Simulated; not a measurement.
# CdAg: 5 runs along one coordinate

System: CdAg (P4/mmm, 2 atoms in the cell).
Method: DFT r2SCAN, scalar-relativistic, plane waves, PAW, no spin polarisation.

The 5 runs differ only in the geometry, by a strain of the cell at fixed fractional positions. Against run 3, the strain is εxx = η and εyy = η. The structure derives from an entry of the Crystallography Open Database.

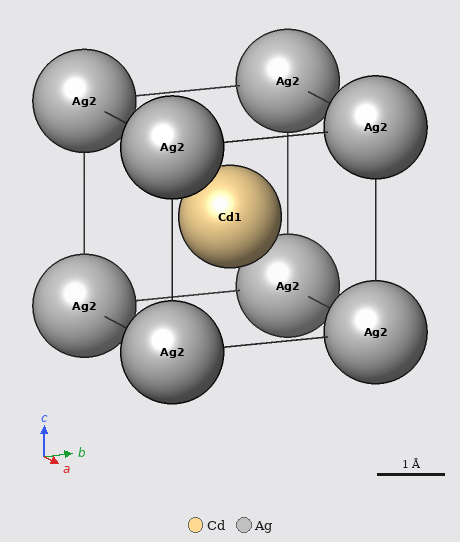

Figure 1. The structure of run 3 (spheres-only view of the cell of the calculation, seen slightly off an axis; atoms are numbered from 1 in the order of the input). An atom can appear more than once, as a periodic image.

**Input of run 3**
```yaml
crystal:
  lattice:
    - [3.33, 0.0, 0.0]
    - [0.0, 3.33, 0.0]
    - [0.0, 0.0, 3.1635]
  atoms:
    - { symbol: Cd, position: [0.5, 0.5, 0.5] }
    - { symbol: Ag, position: [0.0, 0.0, 0.0] }
basis:
  ecutwfc: 500
kpoints:
  mp_grid: { grid: [14, 14, 14] }
hamiltonian:
  xc: r2scan
scf:
  occupations: { method: gaussian, width: 0.15 }
output:
  forces: true
  stress: true
  eigenvalues: true
```

Command:
```bash
dft run input.yaml --threads 1 --pin off --max-ram 2560MiB --backend cpu --events-out ev --progress --plain --runs-dir out
```

Lattice vectors (Å) and fractional positions of run 3:
```
   3.330000    0.000000    0.000000
   0.000000    3.330000    0.000000
   0.000000    0.000000    3.163500
Cd  0.500000  0.500000  0.500000
Ag  0.000000  0.000000  0.000000
```

Run 4 differs from it as follows:
```diff
-    - [3.33, 0.0, 0.0]
-    - [0.0, 3.33, 0.0]
+    - [3.41325, 0.0, 0.0]
+    - [0.0, 3.41325, 0.0]
```

**Results, with one run withheld**

| run | strain parameter η (%) | free energy per atom, from the lowest run given (meV) | pressure (GPa) |
| --- | --- | --- | --- |
| 1 | −5.0000 | 163.10 | 23.24 |
| 2 | −2.5000 | 67.43 | 13.86 |
| 3 | 0.0000 | 14.27 | 6.78 |
| 4 | 2.5000 | ? | ? |
| 5 | 5.0000 | 0.00 | −2.47 |

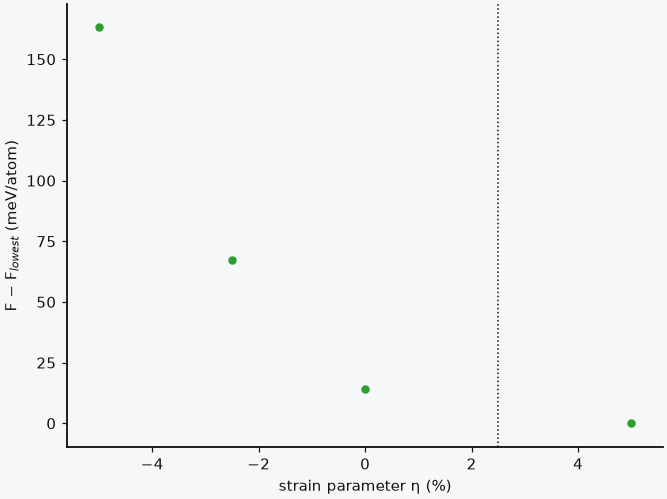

Figure 2. Free energy per atom of the runs given; the dotted line marks run 4.

What should run 4 give?

A quadratic polynomial in the coordinate, fitted to the 4 runs given, misses them by at most 2.58 meV per atom. With x = η + 0.6250, it reads F = 23.524 − 19.626 x + 2.7557 x² (meV per atom). At run 4 it gives −10.90 meV per atom, and the run itself gives −5.67. The fit has its minimum at η = 2.9360 %. The fit misses that run by 5.23 meV per atom.

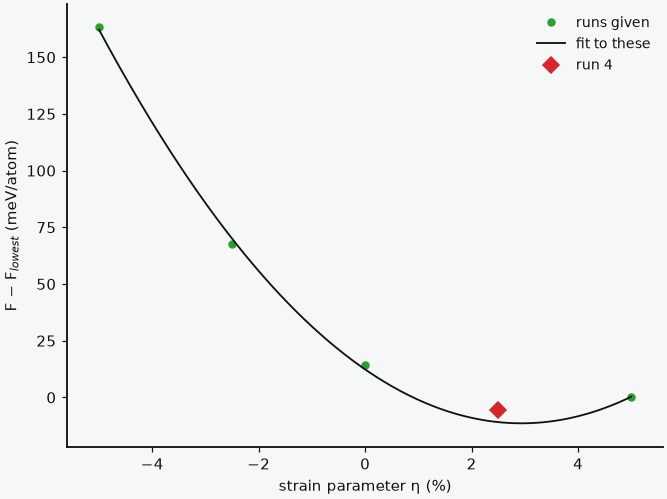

Figure 3. The fit and the withheld run.

**Output, shortened to warnings, some set-up lines, iterations and results (run 4)**
```
Basis set: ecut = 500 eV, 955 PW (Γ), exchange–correlation on 100×100×96 points (64 copies of the dense FFT grid, shifted against one another)
Symmetry: 16 space group operations
k-points: 288 of 2744
Initial density: superposition of atomic densities (neutral atoms: chi_scale 0, normalization atom), corrected by the library's trained network
[...]
SCF iter   1: F=—  HF=-15872.253274 eV  |F-HF|=—  |Δ(HF+E_count)|=         —  Δρ=9.22e-3  dr2=3.10e-2  dr2_τ=8.94e-3  ethr=1.77e-3  ⟨swp⟩=5.0  Hψ=25693  notcnv=0
SCF iter   2: F=—  HF=-15872.248814 eV  |F-HF|=—  |Δ(HF+E_count)|=   4.46e-3  Δρ=4.71e-3  dr2=6.20e-3  dr2_τ=6.90e-4  ethr=7.95e-5  ⟨swp⟩=1.2  Hψ=9283  notcnv=0
SCF iter   3: F=—  HF=-15872.248158 eV  |F-HF|=—  |Δ(HF+E_count)|=   6.56e-4  Δρ=1.54e-3  dr2=7.89e-4  dr2_τ=4.44e-5  ethr=1.59e-5  ⟨swp⟩=2.0  Hψ=9834  notcnv=0
SCF iter   4: F=—  HF=-15872.248183 eV  |F-HF|=—  |Δ(HF+E_count)|=   2.47e-5  Δρ=3.88e-4  dr2=3.09e-5  dr2_τ=4.32e-6  ethr=2.02e-6  ⟨swp⟩=2.0  Hψ=8379  notcnv=0
SCF iter   5: F=—  HF=-15872.248244 eV  |F-HF|=—  |Δ(HF+E_count)|=   6.12e-5  Δρ=9.92e-5  dr2=3.16e-6  dr2_τ=1.53e-7  ethr=7.92e-8  ⟨swp⟩=2.0  Hψ=12149  notcnv=0
SCF iter   6: F=—  HF=-15872.248249 eV  |F-HF|=—  |Δ(HF+E_count)|=   4.82e-6  Δρ=3.98e-5  dr2=4.62e-7  dr2_τ=2.20e-8  ethr=8.09e-9  ⟨swp⟩=2.0  Hψ=10140  notcnv=0
SCF iter   7: F=-15872.248249 eV  HF=-15872.248249 eV  |F-HF|=1.93e-8  |Δ(HF+E_count)|=   4.47e-7  Δρ=1.15e-5  dr2=4.26e-8  dr2_τ=3.21e-9  ethr=2.56e-10  ⟨swp⟩=6.3  Hψ=28238  …
SCF 1 converged in 7 iterations: F = -15872.248249 eV  dr2 = 4.26e-8
SCF converged after 7 iterations
Free energy (F): -15872.248249 eV
Harris-Foulkes:  -15872.248249 eV  (|F-HF|=1.93e-8)
Internal energy: -15872.242397 eV  (E = F + TS)
E sigma→0 (E₀):  -15872.245323 eV
Entropy (-TS):   -0.005853 eV (-2.926 meV/atom)
Fermi energy:    16.856432 eV
--- Per-component energies (eV) ---
  E_band       = -646.651702
  E_kinetic    = 1033.601141
  E_local      = -4975.789497  (includes V_loc(G=0)·N_el)
  E_nonlocal   = 113.783957
  E_hartree    = 2320.454374
  E_xc         = -347.852711
  E_vxc        = -510.747355  (∫ρ·V_xc dr)
  E_paw        = -8026.340558  (= ΣΔE_a)
  E_vpaw       = -984.993496  (= ΣTr[D̂ρ^β])
  E_aug_tail   = 0.000076  (compensation charges beyond the density's cutoff)
  E_vtau       = 36.569868  (kinetic-family band-sum trace: ∫τ·v_τ [+ j·A + Jᵃ·Aᵃ] dr)
  E_ewald      = -5989.025098
  E_core_change = -1.074081  (= ΣΔE_core)
  E_smearing   = -0.005853  (= −TS)
  E_closure    = -0.000000  (closes the sum)
  Σ components = -15872.248249   (vs F -15872.248249, Δ=0.00e0)
--- Forces (eV/Å), atoms counted from 1 ---
  atom   1  Cd     0.00000000    -0.00000000    -0.00000000
  atom   2  Ag     0.00000000     0.00000000     0.00000000
  max |Σ_I F_I| component: 1.69e-28 eV/Å
--- Stress (GPa, compression-positive) ---
        1.076274      -0.000000      -0.000000
       -0.000000       1.076274      -0.000000
       -0.000000      -0.000000       2.255166
  P = ⅓ Tr σ = 1.4692 GPa (14.692 kbar)
```

Cost: 5 timed runs behind this (r2SCAN single point; inputs of 2 atoms) took 5.7 to 17 s of wall time each (median 14 s), on one thread of virtual AMD Turin (Zen 5). The hosts were shared, and the program was a development build.
